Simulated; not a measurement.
**Re: 6 runs along one coordinate**

System: Re (P6₃/mmc, 4 atoms in the cell).
Method: Kohn-Sham DFT of a periodic cell, PBEsol, built-in PAW, no spin polarisation.

The 6 runs differ only in the geometry, by an even scaling of the cell at fixed fractional positions. The structure derives from a Materials Project entry.

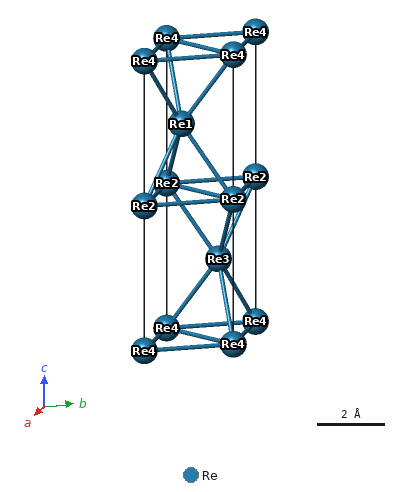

Figure 1. The structure of run 4 (ball-and-stick view of the cell of the calculation, seen slightly off an axis; atoms are numbered from 1 in the order of the input).

**Input of run 4**
```yaml
crystal:
  lattice:
    - [2.7847083741, 0.0, 0.0]
    - [-1.392354187, 2.4116281941, 0.0]
    - [0.0, 0.0, 8.9980445353]
  atoms:
    - { symbol: Re, position: [0.6666666667, 0.3333333333, 0.75] }
    - { symbol: Re, position: [0.0, 0.0, 0.5] }
    - { symbol: Re, position: [0.3333333333, 0.6666666667, 0.25] }
    - { symbol: Re, position: [0.0, 0.0, 0.0] }
hamiltonian:
  xc: pbesol
  pseudopotentials: { kind: paw }
kpoints:
  mp_grid: { grid: [11, 11, 3] }
scf:
  occupations: { method: fermi_dirac, width: 0.05 }
output:
  forces: true
  stress: true
  eigenvalues: true
```

Command:
```bash
dft run input.yaml --threads 2 --pin off --max-ram 5632MiB --backend cpu --events-out ev --progress --plain --runs-dir out
```

Run 3 differs from it as follows:
```diff
-    - [2.7847083741, 0.0, 0.0]
-    - [-1.392354187, 2.4116281941, 0.0]
-    - [0.0, 0.0, 8.9980445353]
+    - [2.7663873939, 0.0, 0.0]
+    - [-1.3831936969, 2.3957617598, 0.0]
+    - [0.0, 0.0, 8.93884516]
```

**Results, with one run withheld**

| run | volume per atom (Å³) | free energy per atom, from the lowest run given (meV) | pressure (GPa) |
| --- | --- | --- | --- |
| 1 | 13.922 | 35.21 | 18.83 |
| 2 | 14.515 | 0.00 | 0.86 |
| 3 | 14.811 | ? | ? |
| 4 | 15.107 | 24.53 | −13.60 |
| 5 | 15.403 | 55.42 | −19.71 |
| 6 | 15.699 | 97.01 | −25.17 |

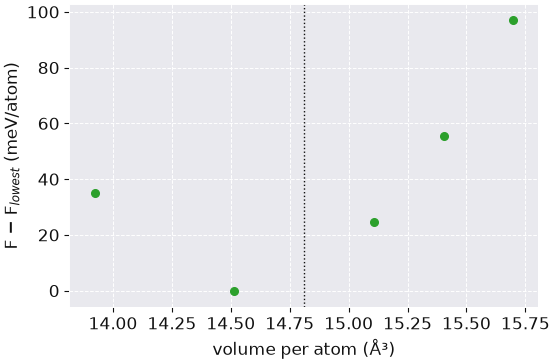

Figure 2. Free energy per atom of the runs given; the dotted line marks run 3.

Estimate the energy of run 3 from the others.

A cubic polynomial in V^(−2/3) (the Birch–Murnaghan form), fitted to the 5 runs given, misses them by at most 0.01 meV per atom. With x = V^(−2/3) − 0.16510 Å⁻², it reads F = 10.333 − 7657.3 x + 1.4031e+06 x² + 1.5688e+06 x³ (meV per atom). At run 3 it gives 5.60 meV per atom, and the run itself gives 5.60. The slope of the fit gives a pressure −dF/dV of −6.77 GPa there, and the run prints −6.76 GPa. The fit has its minimum at 14.546 Å³ per atom, where V d²F/dV² gives 390 GPa. Cell shape and fractional positions are held, so this is the stiffness under even scaling; the relaxed bulk modulus wasn't computed.

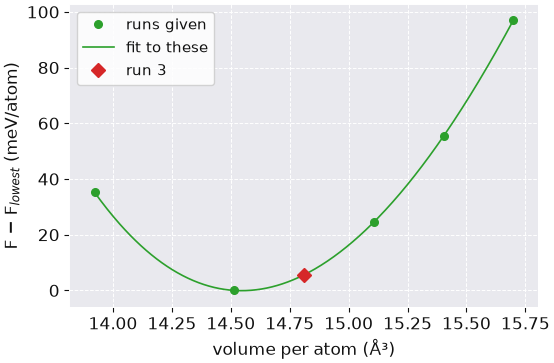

Figure 3. The fit and the withheld run.

**Output, shortened to warnings, some set-up lines, iterations and results (run 3)**
```
Basis set: ecut = 420 eV, 1157 PW (Γ), exchange–correlation on 40×40×120 points (8 copies of the dense FFT grid, shifted against one another)
Symmetry: 24 space group operations
k-points: 32 of 363
Initial density: superposition of atomic densities (neutral atoms: chi_scale 0, normalization atom), corrected by the library's trained network
[...]
SCF iter   1: F=—  HF=-42948.981092 eV  |F-HF|=—  |Δ(HF+E_count)|=         —  Δρ=9.34e-3  dr2=2.91e-2  ethr=1.77e-3  ⟨swp⟩=5.4  Hψ=3939  notcnv=0
SCF iter   2: F=—  HF=-42948.979885 eV  |F-HF|=—  |Δ(HF+E_count)|=   1.21e-3  Δρ=5.03e-3  dr2=7.45e-3  ethr=4.85e-5  ⟨swp⟩=1.9  Hψ=1493  notcnv=0  defer=5
SCF iter   3: F=—  HF=-42948.979435 eV  |F-HF|=—  |Δ(HF+E_count)|=   4.50e-4  Δρ=5.66e-4  dr2=1.55e-4  ethr=1.24e-5  ⟨swp⟩=2.0  Hψ=1490  notcnv=0  defer=5
SCF iter   4: F=—  HF=-42948.979420 eV  |F-HF|=—  |Δ(HF+E_count)|=   1.48e-5  Δρ=6.96e-5  dr2=2.42e-6  ethr=2.58e-7  ⟨swp⟩=2.1  Hψ=1482  notcnv=0  defer=5
SCF iter   5: F=—  HF=-42948.979494 eV  |F-HF|=—  |Δ(HF+E_count)|=   7.39e-5  Δρ=1.69e-5  dr2=2.28e-7  ethr=4.04e-9  ⟨swp⟩=2.1  Hψ=1598  notcnv=0  defer=5
SCF iter   6: F=-42948.979494 eV  HF=-42948.979494 eV  |F-HF|=3.21e-9  |Δ(HF+E_count)|=   3.13e-8  Δρ=2.69e-6  dr2=5.20e-9  ethr=1.67e-10  ⟨swp⟩=5.9  Hψ=4102  notcnv=0
SCF 1 converged in 6 iterations: F = -42948.979494 eV  dr2 = 5.20e-9
SCF converged after 6 iterations
Free energy (F): -42948.979494 eV
Harris-Foulkes:  -42948.979494 eV  (|F-HF|=3.21e-9)
Internal energy: -42948.955022 eV  (E = F + TS)
E sigma→0 (E₀):  -42948.967258 eV
Entropy (-TS):   -0.024472 eV (-6.118 meV/atom)
Fermi energy:    23.711025 eV
--- Per-component energies (eV) ---
  E_band       = -306.100125
  E_kinetic    = 2163.852886
  E_local      = -3060.774260  (includes V_loc(G=0)·N_el)
  E_nonlocal   = 203.405599
  E_hartree    = 1092.719324
  E_xc         = -1604.843312
  E_vxc        = -1216.000207  (∫ρ·V_xc dr)
  E_paw        = -34123.549383  (= ΣΔE_a)
  E_vpaw       = -582.023084  (= ΣTr[D̂ρ^β])
  E_aug_tail   = -0.000312  (compensation charges beyond the density's cutoff)
  E_ewald      = -7620.698610
  E_core_change = 0.933046  (= ΣΔE_core)
  E_smearing   = -0.024472  (= −TS)
  E_closure    = 0.000000  (closes the sum)
  Σ components = -42948.979494   (vs F -42948.979494, Δ=0.00e0)
--- Forces (eV/Å), atoms counted from 1 ---
  atom   1  Re     0.00000000     0.00000000     0.00000000
  atom   2  Re     0.00000000     0.00000000     0.00000000
  atom   3  Re    -0.00000000    -0.00000000     0.00000000
  atom   4  Re     0.00000000     0.00000000     0.00000000
  max |Σ_I F_I| component: 9.25e-18 eV/Å
--- Stress (GPa, compression-positive) ---
       -6.856395       0.000000       0.000000
       -0.000000      -6.856395       0.000000
        0.000000       0.000000      -6.578642
  P = ⅓ Tr σ = -6.7638 GPa (-67.638 kbar)
```

Notes: Spin–orbit coupling is left out, which matters for Re.

Time and hardware: 6 timed runs behind this (PBEsol single point; inputs of 4 atoms) took 0.79 to 0.92 s of wall time each (median 0.84 s), on 2 threads of Intel Xeon 6975P-C (Granite Rapids). The hosts were shared, and the program was a development build.
